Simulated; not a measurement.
InGaAs2: several calculations on one system

## 1. Relaxation

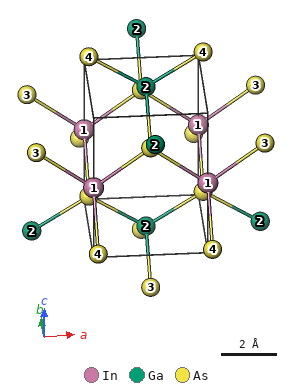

Starting structure of a crystal of InGaAs$_{2}$ (set up in P-4m2). A ball-and-stick model of the cell of the calculation, seen from a free direction.

Level of theory: DFT PBEsol, scalar-relativistic, plane waves, PAW.

Input
```yaml
crystal:
  lattice:
    - [4.2250012014, 0.0, 0.0]
    - [0.0, 4.2250012014, 0.0]
    - [0.0, 0.0, 5.962148]
  atoms:
    - { symbol: In, position: [0.0, 0.0, 0.5] }
    - { symbol: Ga, position: [0.5, 0.5, 0.0] }
    - { symbol: As, position: [0.5, 0.0, 0.768475] }
    - { symbol: As, position: [0.0, 0.5, 0.231525] }
basis:
  ecutwfc: 420
kpoints:
  mp_grid: { grid: [10, 10, 8] }
hamiltonian:
  xc: pbesol
scf:
  occupations: { method: gaussian, width: 0.1 }
output:
  forces: true
  stress: true
  eigenvalues: true
  write_density: true
  write_potential: true
  elf: true
  volumetric_format: npy
relax:
  adjacent_minimum: "off"
  f_tol: 0.005
  max_steps: 80
  cell: { stress_tol: 0.05 }
```

Launched with:
```bash
dft run input.yaml --threads 1 --pin off --max-ram 2560MiB --backend cpu --events-out ev --progress --plain --runs-dir out
```

Q: Predict the outcome.

A: The energy falls by 11.3 meV per atom in 3 accepted moves (4 points after the start). Largest force component: 0.036 eV/Å at the start, 0.0013 eV/Å at the end. The pressure goes from −2.66 to −0.02 GPa. The SCF was repeated once at an unchanged geometry on a basis and grid sized afresh for the cell, which shifted the energy by 0.2 meV per atom at most. The largest moves relative to the cell, 0.007 Å, are those of As3 and As4. As4 goes along −c. Ga and In stay in place. The volume changes by −4.7 %, with a = b 4.225 → 4.144 Å (−1.9 %), c 5.962 → 5.904 Å (−1.0 %). Among the contacts that change: Ga2–As3 2.524 → 2.478 Å, In1–As3 2.650 → 2.613 Å. The space group stays P-4m2 (No. 115). The run took 2.9 min on 1 thread of Arm Neoverse V2, on a shared host, peak memory 0.58 GiB.

Step by step:

```tsv
step	E − E(0), meV/atom	largest force component, eV/Å	pressure, GPa	volume, Å³/atom	note
0	0.00	0.0358	-2.66	26.607	
1	-10.03	0.2258	0.66	25.105	
2	-11.41	0.0713	-0.01	25.335	
3	-11.52	0.0013	-0.02	25.348	
4	-11.29	0.0013	-0.02	25.348	same geometry, new basis
```

After the run, drawn alike:

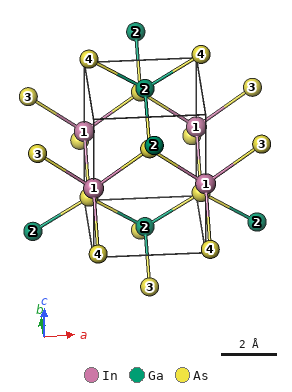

## 2. Relaxation

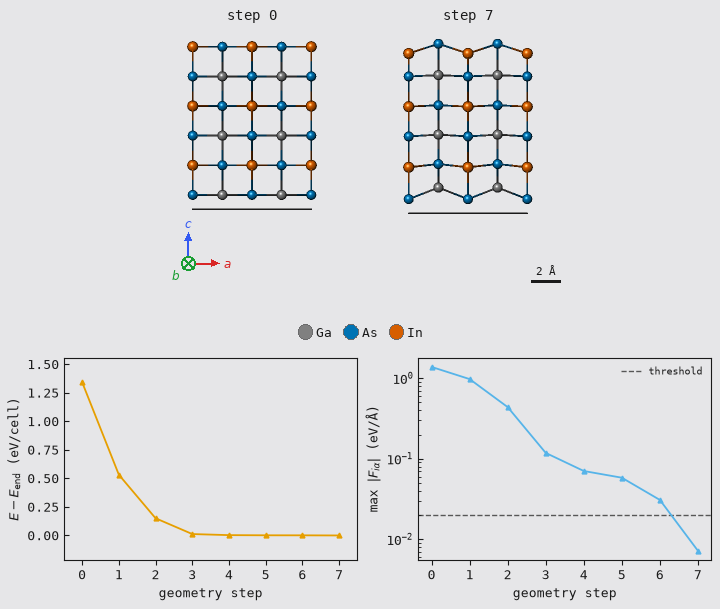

First and last geometry of a relaxation of a slab of composition InGaAs$_{2}$ (cut from the P-4m2 phase), with the history of the run. The picture is a ball-and-stick view of the 2 × 1 repeat of the cell, outlined in the plane, without the vacuum, seen along the b axis.

Case: (1 0 0) slab, atoms relaxed. The slab is the (1 0 0) face of InGaAs2.

Theory: DFT PBEsol, scalar-relativistic, plane waves, PAW. Settings: plane-wave cutoff 420 eV; k-point mesh 8 × 6 × 1; occupations gaussian; smearing width 0.1 eV; no spin polarisation; dipole correction; atoms relaxed in a fixed cell; force threshold 0.02 eV/Å; at most 60 steps.

### Read the history and describe the run.

It converged. The atom that moves furthest relative to the layer's centre is a Ga atom (0.60 Å at 32° to the normal (+c side)). By element the largest moves are Ga 0.60 Å, In 0.58 Å, As 0.30 Å. The cell stays as it was. Some distances before and after: As–Ga 2.478 → 2.440 Å, As–In 2.613 → 2.648 Å, As–In 2.613 → 2.583 Å, As–Ga 2.478 → 2.460 Å. Among the angles between lasting bonds that change: Ga–As–In 109.5° → 87.7°, Ga–As–In 109.5° → 90.6°, As–Ga–As 107.5° → 122.8°. Over 7 geometry steps the energy falls by 1.343 eV per cell of the calculation. The largest force component goes from 1.4 to 0.0072 eV/Å. The run took 20 min on 1 thread of Arm Neoverse V2 (shared host), peak memory 1.3 GiB.

```tsv
step	E − E(0), meV/atom	largest force component, eV/Å
0	0.00	1.3817
1	-67.56	0.9759
2	-99.32	0.4379
3	-110.85	0.1182
4	-111.64	0.0705
5	-111.76	0.0582
6	-111.79	0.0308
7	-111.88	0.0072
```

## 3. A change

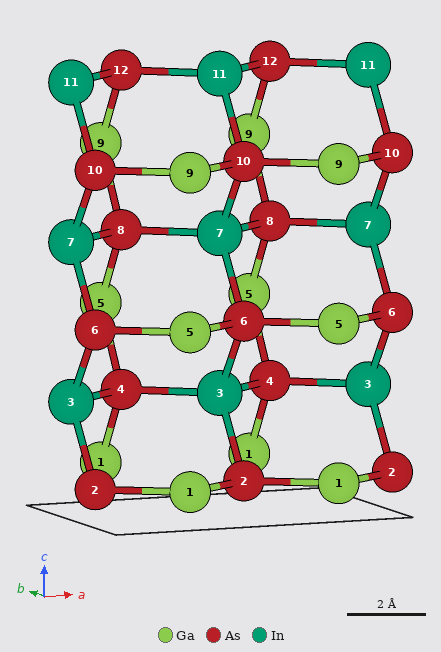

Reference structure: a (1 0 0) slab of InGaAs2 as cut from the relaxed bulk. Style: ball-and-stick. Shown: the 2 × 1 repeat of the cell, outlined in the plane, without the vacuum, slightly off an axis.

Computed with DFT PBEsol, scalar-relativistic, plane waves, PAW. Set-up: plane-wave cutoff 420 eV; occupations gaussian; smearing width 0.1 eV; no spin polarisation. The k-mesh is chosen for each cell (8×6×8, 8×6×1).

Change: The atoms of the slab are relaxed at the bulk's in-plane cell.

What does the calculation give for the changed structure?

The surface energy (mean of the two faces) falls from 1.03 to 0.59 J/m². The top spacing, between the InAs and GaAs planes, goes from 2.07 to 1.90 Å (−8.4 %), the bottom one (GaAs to InAs) from 2.07 to 1.94 Å (−6.5 %). The top plane rumples by 0.68 Å. The cell stays as it was. Ga1 moves most relative to the layer's centre: 0.60 Å at 32° to the normal (+c side). By element the largest moves are Ga 0.60 Å, In 0.58 Å, As 0.30 Å. Among the bonded contacts that change: As–In 2.613 → 2.583 to 2.655 Å, As–Ga 2.478 → 2.440 to 2.489 Å.

Drawn alike, the variant:

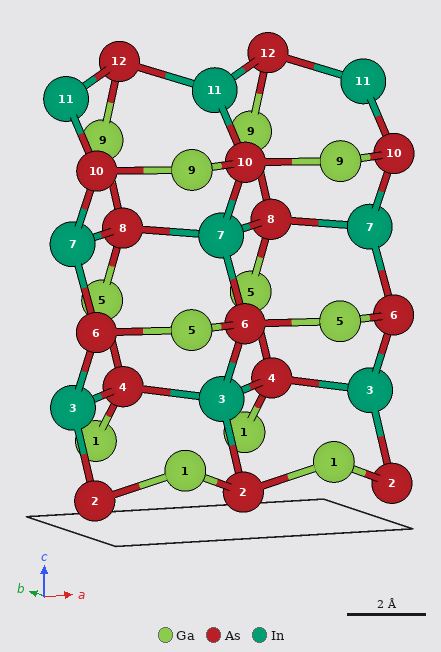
